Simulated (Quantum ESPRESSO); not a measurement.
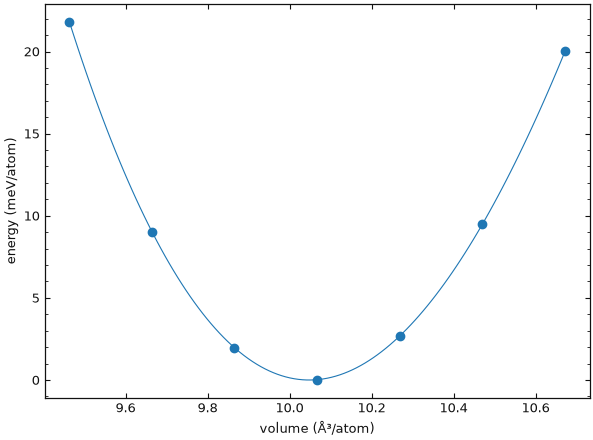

The plot gives the computed energy against volume for FeO, space group R-3m (No. 166).

The given structure:
```cif
data_structure
_symmetry_space_group_name_H-M 'P 1'
_symmetry_Int_Tables_number 1
_cell_length_a 3.0699
_cell_length_b 3.0699
_cell_length_c 3.0699
_cell_angle_alpha 59.307
_cell_angle_beta 59.307
_cell_angle_gamma 59.307
_cell_volume 20.13
loop_
_atom_site_label
_atom_site_type_symbol
_atom_site_fract_x
_atom_site_fract_y
_atom_site_fract_z
_atom_site_occupancy
Fe1 Fe 0.00000 0.00000 0.00000 1
O1 O 0.50000 0.50000 0.50000 1
```

Calculation (Quantum ESPRESSO 7.5): plane-wave DFT, collinear spins; energies at scaled volumes of the given cell, shape and fractions fixed, counted from the fit's minimum, third-order Birch-Murnaghan fit. Level: PBE, collinear spin.

- k mesh: 11×11×11
- occupations: Fermi–Dirac
- smearing width: 0.05 eV
- potentials: SSSP 1.3 efficiency PBE
- wave cutoff: 870.8 eV
- density cutoff: 10640 eV

From this curve and the settings, what does the calculation give for the pressure at the same points?

The pressure falls from 10.64 GPa at volume 9.46 Å³/atom to −11.43 GPa at 10.67 Å³/atom, and changes sign near 9.95 Å³/atom.

| volume (Å³/atom) | pressure (GPa) |
| --- | --- |
| 9.46 | 10.64 |
| 9.66 | 5.88 |
| 9.87 | 1.60 |
| 10.07 | −2.21 |
| 10.27 | −5.63 |
| 10.47 | −8.69 |
| 10.67 | −11.43 |

Limits of the calculation: the atomic fractions, and in a volume scan the shape, are frozen while scaling, which makes layered, chain and framework solids too stiff.

Wall time of the runs with 2 atoms in the input: PBE single point (7 runs), 67 s to 5.8 min each on 2 threads or MPI ranks; PBE equation of state, 8.8 min on 2 MPI ranks. They ran on Arm Neoverse V1 or Intel Xeon Platinum 8259CL (Skylake/Cascade Lake). Launch command of the longest: `OMP_NUM_THREADS=1 mpirun -n 2 pw.x -nk 2 -in pw.in > pw.out`. Each time covers all that its run computed. The hosts were shared with other jobs, which can slow a run.
